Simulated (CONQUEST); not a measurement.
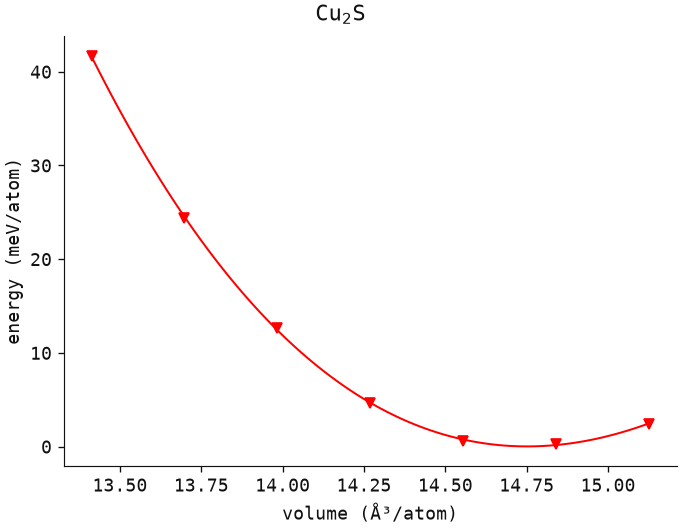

The figure shows the energy against volume for Cu₂S, space group Fm-3m (No. 225).

The given structure:
```cif
data_structure
_symmetry_space_group_name_H-M 'P 1'
_symmetry_Int_Tables_number 1
_cell_length_a 3.9265
_cell_length_b 3.9265
_cell_length_c 5.5530
_cell_angle_alpha 90.000
_cell_angle_beta 90.000
_cell_angle_gamma 90.000
_cell_volume 85.61
loop_
_atom_site_label
_atom_site_type_symbol
_atom_site_fract_x
_atom_site_fract_y
_atom_site_fract_z
_atom_site_occupancy
Cu1 Cu 0.00000 0.50000 0.75000 1
Cu2 Cu 0.50000 0.00000 0.25000 1
Cu3 Cu 0.00000 0.50000 0.25000 1
Cu4 Cu 0.50000 0.00000 0.75000 1
S1 S 0.00000 0.00000 0.00000 1
S2 S 0.50000 0.50000 0.50000 1
```

How it was computed, with CONQUEST 1.3: DFT in numerical atomic orbitals with pseudopotentials, no spin polarisation; energies at scaled volumes of the given cell, shape and fractions fixed, counted from the fit's minimum, third-order Birch-Murnaghan fit. Level: PBE.

- k mesh: 7×7×5
- occupations: Fermi–Dirac
- smearing width: 0.05 eV
- potentials: PseudoDojo NC PBE
- program settings: basis DZP, grid points 48,48,60

This calculation gives: equilibrium volume 14.75 Å³/atom and bulk modulus 87.8 GPa.

Now Cu is replaced by Li on all its sites, which gives Li₂S in the same structure. What happens?

The equilibrium volume rises from 14.75 to 16.01 Å³/atom (+8.5 %) and the bulk modulus falls from 87.8 to 37.5 GPa (−57 %).

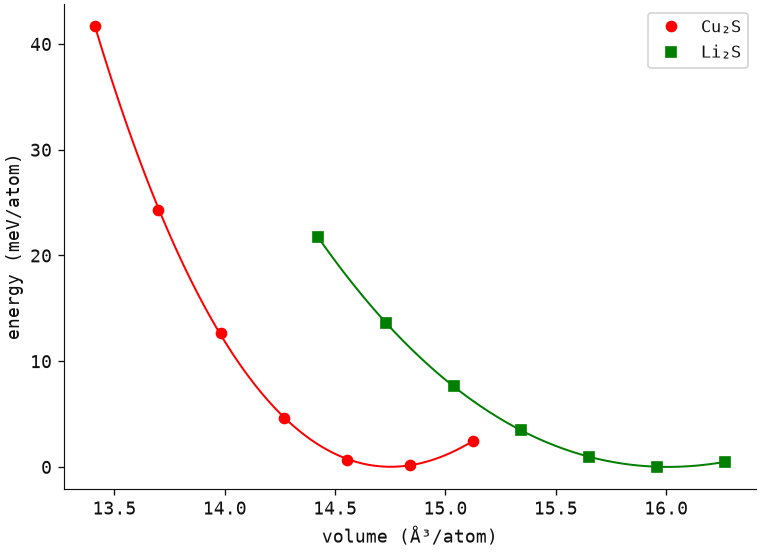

The two results together.

V0 and the bulk modulus come from third-order Birch–Murnaghan fits.

Time and hardware: of two timed runs behind this (PBE equation of state), the shorter took 4.2 min of wall time and the longer 22 min, on one thread of AMD EPYC 9R45 (Zen 5) or Intel Xeon Platinum 8259CL (Skylake/Cascade Lake). The hosts were shared with other jobs, which can slow a run.
